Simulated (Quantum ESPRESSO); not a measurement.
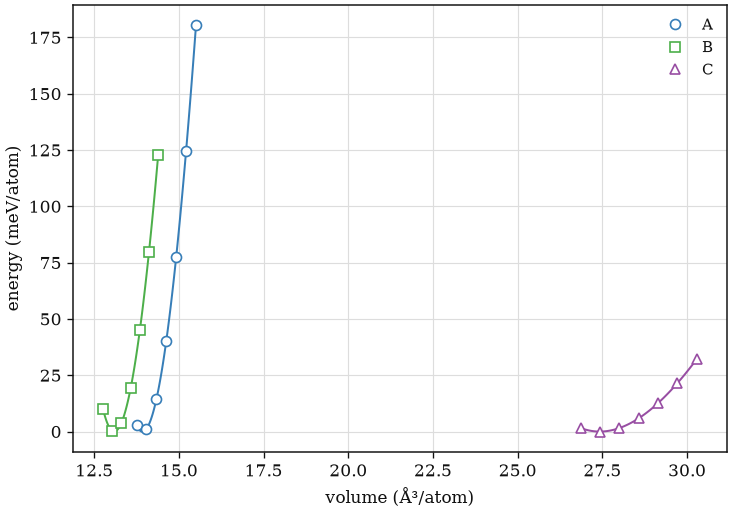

The plot gives the computed energy against volume, with one curve for each element, for Ir, Ru and Tl (all in space group P6_3/mmc (No. 194)). The labels are replaced by letters.

Calculation (Quantum ESPRESSO 7.5): plane-wave DFT, no spin polarisation; energies at scaled volumes of the given cell, shape and fractions fixed, counted from the fit's minimum, third-order Birch-Murnaghan fit. Level: LDA.

```json
{"setting": "occupations", "value": "Fermi–Dirac"}
{"setting": "smearing width", "value": "0.05 eV"}
{"setting": "potentials", "value": "GBRV 1.5 LDA"}
{"setting": "wave cutoff", "value": "612.3 eV"}
{"setting": "density cutoff", "value": "4898 eV"}
```

### Which letter stands for which compound?

A: Ir; B: Ru; C: Tl.

Note: spin-orbit coupling left out, heavy elements (Tl); the atomic fractions, and in a volume scan the shape, are frozen while scaling, which makes layered, chain and framework solids too stiff.

Cost: 3 timed runs behind this (LDA equation of state; inputs of 2 atoms) took 66 to 81 s of wall time each, on 2 MPI ranks of various Arm Neoverse and Intel Xeon processors. Launch command: `OMP_NUM_THREADS=1 mpirun -n 2 pw.x -nk 2 -in pw.in > pw.out`. The hosts were shared, so the times are rough.
